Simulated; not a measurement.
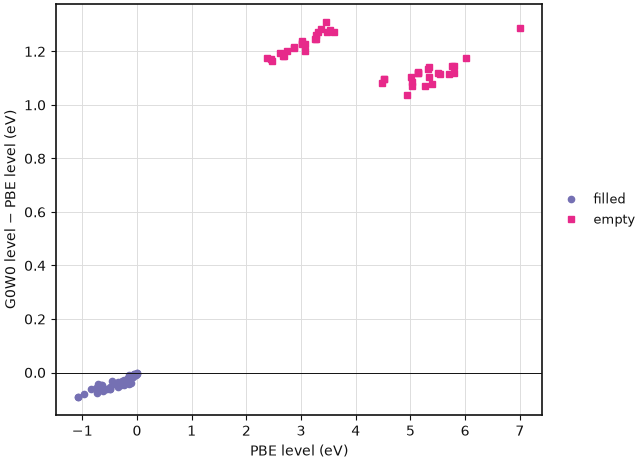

Change of each level from PBE to G0W0 against its PBE energy, both sets counted from their own valence top.

System: CdI2-type CdI$_{2}$, space group P-3m1, 3 atoms in the cell, relaxed with r2SCAN+rVV10; a = 4.249 Å, c = 6.884 Å (hexagonal axes). Starting point: PBE, built-in PAW set, no spin polarisation, no spin-orbit coupling, 6×6×4 k mesh, 420 eV cutoff, fixed occupations. Many-body step: G0W0 with empty bands 321, screening cutoff 120 eV and frequency treatment contour deformation.

> What does G0W0 do to the gap?

Over the k points that were corrected, the smallest gap goes from 2.38 eV in PBE (A to L) to 3.56 eV in G0W0 (A to L), a change of +1.18 eV (+49 %).

> Is the correction a rigid shift of the empty levels?

Counted from the valence top, the lowest empty level moves by +1.16 eV at Γ, +1.18 eV at L and +1.28 eV at A; over the 23 points that were corrected the shifts run from +1.16 to +1.31 eV: a spread of 0.15 eV on a mean of 1.23 eV, so one scissor shift describes this level well. The top filled level also moves against the valence top, by −0.09 eV at K.

> What are the quasiparticle weights at the band edges?

The quasiparticle weight (renormalisation factor) lies between 0.75 and 0.81 for the top filled and first empty levels.

| k point | PBE direct gap (eV) | G0W0 direct gap (eV) |
| --- | --- | --- |
| Γ | 2.62 | 3.80 |
| L | 2.82 | 4.04 |
| A | 3.60 | 4.88 |

The filled d shell of Cd makes such GW gaps lie low. Spin-orbit coupling is left out, which matters for I. The cell comes from a database of computed structures, and whether it is the stable form of this composition wasn't checked. Bands, cutoffs and mesh are finite, so these values aren't at the basis limit.

Time and hardware: the run behind this (3 atoms in its input) took 53 s of wall time on one NVIDIA H100 GPU, with 2 threads of AMD EPYC 7R13 (Zen 3). The host was shared, and the program was a development build.
